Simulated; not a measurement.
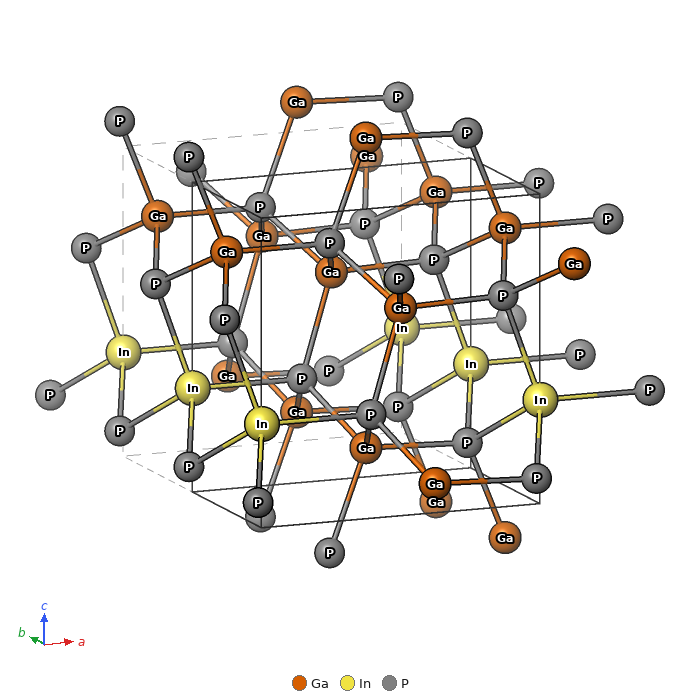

System InGa3P4 (space group Pm, No. 6); source of the atomic positions: coordinates from a relaxation with DFT PBEsol, scalar-relativistic, plane waves, PAW.

Bonds are taken as Ga–P below 2.7 Å and In–P below 2.8 Å; no other contact counts. Simplification: prune 0- and 1-connected atoms, fold 2-connected ones into links.

Question: What kind of net remains, and which atoms are its nodes?

Answer: A uninodal 4-connected, three-periodic net: Ga, In and P are 4-connected nodes.

Question: Name the underlying net.

Answer: It is the lon net, known from lonsdaleite, wurtzite and tridymite.

Question: Is the net interpenetrated?

Answer: It is a single net, without interpenetration.

Question: How many nodes does the smallest cycle have?

Answer: Six.

Question: Give the point symbol of each node (shortest cycle at each angle).

Answer: Ga, In and P: 6⁶.

The simplified net, drawn on the atoms' positions. Nodes are coloured by element. Short stubs are edges that leave the cut-out.

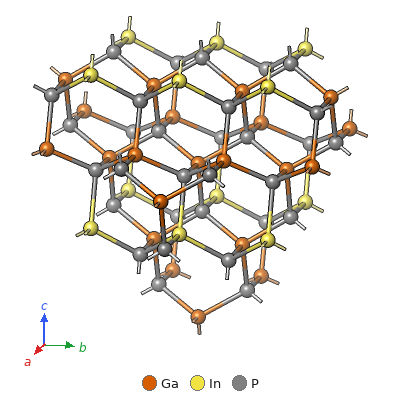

Time and hardware: the PBEsol cell relaxation behind this (8 atoms in its input) took 3.1 min of wall time on one thread of Intel Xeon Platinum 8259CL (Skylake/Cascade Lake), with a peak memory of 0.64 GiB. The host was shared, so the time is rough. The program was a development build.
